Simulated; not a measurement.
Read the following structure.

```xyz
4
Lattice="3.8961 0.0000 0.0000 0.0000 3.8961 0.0000 0.0000 0.0000 5.5020" Properties=species:S:1:pos:R:3 pbc="T T T"
Al    1.9480    1.9480    2.7510
Ga    0.0000    0.0000    0.0000
P     0.0000    1.9480    1.3819
P     1.9480    0.0000    4.1201
```

Q: Describe what this structure looks like.

A: It has the composition AlGaP2. The symmetry is that of P-4m2 (No. 115), on a primitive tetragonal lattice. Content of the cell: 1 Al, 1 Ga, 2 P (Z = 1). The polyhedra are AlP4 tetrahedra and GaP4 tetrahedra; they share corners. Al is coordinated by four P in a tetrahedral arrangement at 2.38 Å. Around each Ga lie four P in a tetrahedral arrangement at 2.39 Å. P is surrounded by two Al and two Ga in a tetrahedral arrangement (2.38 Å to Al, 2.39 Å to Ga). The bonds build a three-dimensional framework.

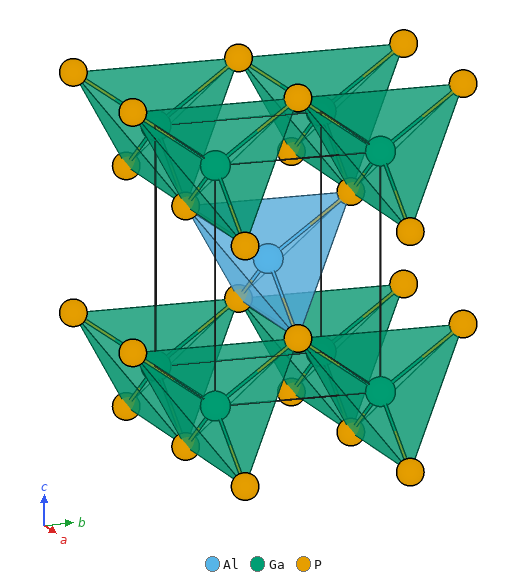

Polyhedral representation of a periodic structure, projected slightly off an axis. One conventional unit cell is framed, with atoms on its boundary repeated. Some atoms of the next cells are drawn as well.

The structure comes from a structure listed in the Materials Project. This is the structure after a relaxation with DFT PBE, scalar-relativistic, plane waves, PAW.

Run time: a run of the PBE cell relaxation behind this (4 atoms in its input) took 13 s on one thread of AMD EPYC 9R45 (Zen 5), with a peak memory of 0.48 GiB. The command was `dft run input.yaml --threads 1 --pin off --max-ram 2560MiB --backend cpu --events-out ev --progress --plain --runs-dir out`. The host was shared, and the program was a development build.
